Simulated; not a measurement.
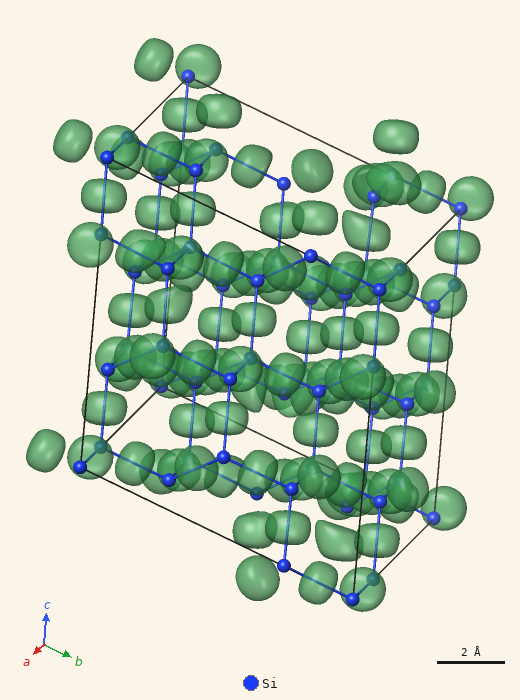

Figure 1: Si (cell charge +2, with a compensating background) (cell with a defect). Isosurface of the ELF at 0.8 (green), seen slightly off an axis. Core shells and regions of very low density are left out. Sticks mark near contacts.

The program warned that a starting moment wasn't kept; spin-polarised, but the moments vanished.

Computed with DFT PBEsol, scalar-relativistic, plane waves, PAW.

Core electrons are frozen (PAW), and the valence fields are smoothed inside the atomic spheres.

Question: Where are the electrons localised?

Answer: The ELF exceeds this value in 60 regions between bonded Si–Si atoms (shared pairs), counted in one cell of 31 atoms. Any copies at cell faces, edges or corners count once. Along the contacts the grid gives the following. Si–Si (2.34 Å): the ELF peaks at about 0.95 between the atoms (a covalent bond).

Time and hardware: a run of the PBEsol relaxation behind this (31 atoms in its input) needed 2.5 min of wall time on 4 threads of Arm Neoverse V1, with a peak memory of 1.6 GiB. The host was shared, and the program was a development build.
